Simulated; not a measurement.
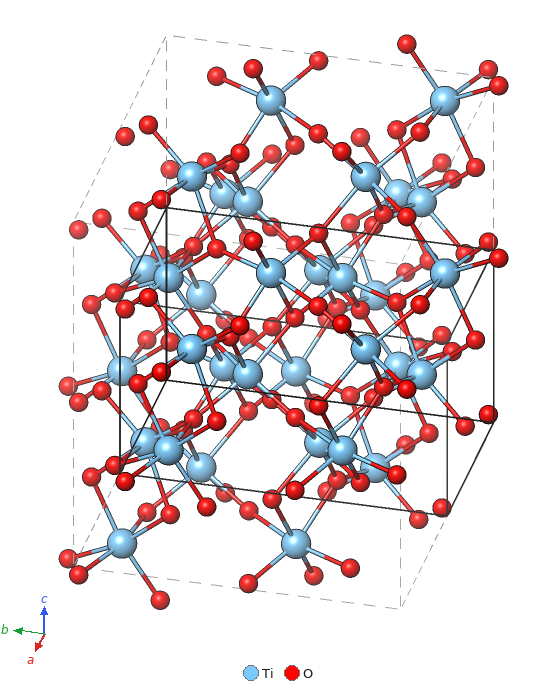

Crystal structure, ball-and-stick style, seen from a general direction. Solid lines give the conventional unit cell, repeated here 2×1×2 times. Some atoms of the next cells are drawn as well.

TiO$_{2}$, space group Pbca (No. 61), a = 5.17 Å, b = 9.26 Å, c = 5.50 Å, α = 90.00°, β = 90.00°, γ = 90.00°.

Setup: DFT PBE, scalar-relativistic, plane waves, PAW; plane-wave cutoff 420 eV, k-points on a 6×4×6 grid, Gaussian smearing of 0.02 eV, no spin polarisation.

Is the electronic structure metallic or gapped?

Answer. A semiconductor at this level, with a gap of 2.39 eV on the k-mesh (the true edges may lie between mesh points, so the gap can be somewhat smaller).

The structure was taken from a structure as deposited in the Crystallography Open Database. Earlier steps of the study, as a rule a relaxation of our own, may have changed the cell and positions, so they can lie some per cent off the listed ones. An electronic-structure calculation with the program was run on it.

Time and hardware: the run behind this (24 atoms in its input, 2 SCF iterations) took 63 s on 4 threads of Intel Xeon at 2.5 GHz (Skylake/Cascade Lake), with a peak memory of 1.6 GiB. The host was shared, and the program was a development build.
